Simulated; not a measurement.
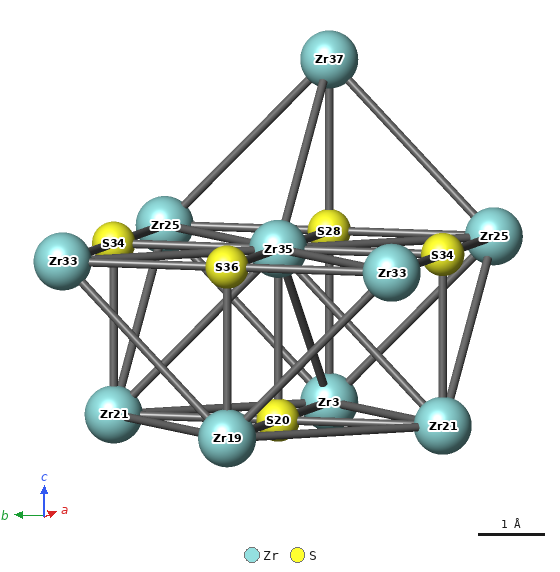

This is the input geometry for a constrained relaxation of a slab of composition ZrS (cut from the Fm-3m phase). Style: ball-and-stick. Shown: the atoms within 4.2 Å of the atom that moves most (axes of the 1 × 2 repeat of the cell, outlined in the plane, without the vacuum), from a free direction.

Case: stripe over 1 of 3 cells, two steps. 12 atoms are held fixed.

The calculation used DFT PBE, scalar-relativistic, plane waves, PAW.

The input:
```yaml
crystal:
  lattice:
    - [15.6855606077, 0.0, 0.0]
    - [0.0, 5.2285202026, 0.0]
    - [0.0, 0.0, 19.8427803039]
  atoms:
    - { symbol: Zr, position: [0.0, 0.0, 0.0755942452] }
    - { symbol: S, position: [0.1666666667, 0.0, 0.0755942452] }
    - { symbol: Zr, position: [0.0, 0.5, 0.2073429246] }
    - { symbol: S, position: [0.1666666667, 0.5, 0.2073429246] }
    - { symbol: Zr, position: [0.1666666667, 0.0, 0.2073429246] }
    - { symbol: S, position: [0.0, 0.0, 0.2073429246] }
    - { symbol: Zr, position: [0.1666666667, 0.5, 0.0755942452] }
    - { symbol: S, position: [0.0, 0.5, 0.0755942452] }
    - { symbol: Zr, position: [0.3333333333, 0.0, 0.0755942452] }
    - { symbol: S, position: [0.5, 0.0, 0.0755942452] }
    - { symbol: Zr, position: [0.3333333333, 0.5, 0.2073429246] }
    - { symbol: S, position: [0.5, 0.5, 0.2073429246] }
    - { symbol: Zr, position: [0.5, 0.0, 0.2073429246] }
    - { symbol: S, position: [0.3333333333, 0.0, 0.2073429246] }
    - { symbol: Zr, position: [0.5, 0.5, 0.0755942452] }
    - { symbol: S, position: [0.3333333333, 0.5, 0.0755942452] }
    - { symbol: Zr, position: [0.6666666667, 0.0, 0.0755942452] }
    - { symbol: S, position: [0.8333333333, 0.0, 0.0755942452] }
    - { symbol: Zr, position: [0.6666666667, 0.5, 0.2073429246] }
    - { symbol: S, position: [0.8333333333, 0.5, 0.2073429246] }
    - { symbol: Zr, position: [0.8333333333, 0.0, 0.2073429246] }
    - { symbol: S, position: [0.6666666667, 0.0, 0.2073429246] }
    - { symbol: Zr, position: [0.8333333333, 0.5, 0.0755942452] }
    - { symbol: S, position: [0.6666666667, 0.5, 0.0755942452] }
    - { symbol: Zr, position: [0.0, 0.0, 0.3390916041] }
    - { symbol: S, position: [0.1666666667, 0.0, 0.3390916041] }
    - { symbol: Zr, position: [0.1666666667, 0.5, 0.3390916041] }
    - { symbol: S, position: [0.0, 0.5, 0.3390916041] }
    - { symbol: Zr, position: [0.3333333333, 0.0, 0.3390916041] }
    - { symbol: S, position: [0.5, 0.0, 0.3390916041] }
    - { symbol: Zr, position: [0.5, 0.5, 0.3390916041] }
    - { symbol: S, position: [0.3333333333, 0.5, 0.3390916041] }
    - { symbol: Zr, position: [0.6666666667, 0.0, 0.3390916041] }
    - { symbol: S, position: [0.8333333333, 0.0, 0.3390916041] }
    - { symbol: Zr, position: [0.8333333333, 0.5, 0.3390916041] }
    - { symbol: S, position: [0.6666666667, 0.5, 0.3390916041] }
    - { symbol: Zr, position: [0.0, 0.5, 0.4708402835] }
    - { symbol: S, position: [0.1666666667, 0.5, 0.4708402835] }
    - { symbol: Zr, position: [0.1666666667, 0.0, 0.4708402835] }
    - { symbol: S, position: [0.0, 0.0, 0.4708402835] }
basis:
  ecutwfc: 420
kpoints:
  mp_grid: { grid: [3, 8, 1] }
hamiltonian:
  xc: pbe
scf:
  occupations: { method: gaussian, width: 0.1 }
output:
  forces: true
  eigenvalues: true
  populations: true
  write_density: true
  write_potential: true
  elf: true
  volumetric_format: npy
relax:
  adjacent_minimum: "off"
  f_tol: 0.02
  max_steps: 45
  constraints: [{ sites: [0, 1, 6, 7, 8, 9, 14, 15, 16, 17, 22, 23] }]
efield:
  axis: 3
  dipole_correction: true
  ramp_width: 0.04
```

Command:
```bash
dft run input.yaml --threads 4 --pin off --max-ram 11264MiB --backend cpu --events-out ev --progress --plain --runs-dir out
```

Question: Predict the outcome.

Answer: The largest moves, 0.44 Å, are those of Zr29 and Zr35. Zr35 goes at 32° to the normal (−c side). Largest moves by element: Zr 0.44 Å, S 0.27 Å. The cell doesn't change. Near-neighbour distances that change, for instance: Zr19–Zr35 3.697 → 3.157 Å, Zr35–Zr37 3.697 → 4.148 Å, Zr21–Zr33 3.697 → 3.277 Å, Zr21–Zr25 3.697 → 4.069 Å. Over 8 accepted moves (9 points after the start) the energy falls by 3.210 eV per cell of the calculation. The largest force component goes from 2.1 to 0.018 eV/Å. The line search rejected the trial step at point 5 of the run, counted from 0. The run took 14 min on 4 threads of Intel(R) Xeon(R) 6975P-C (Granite Rapids), with other jobs on the host, peak memory 7.2 GiB.

The end point in the same view:

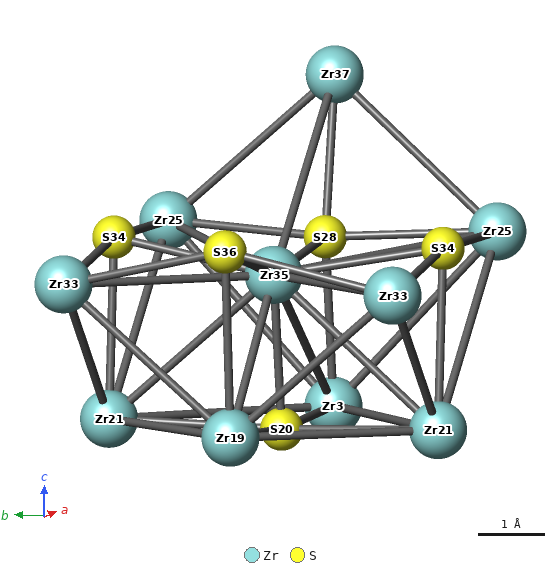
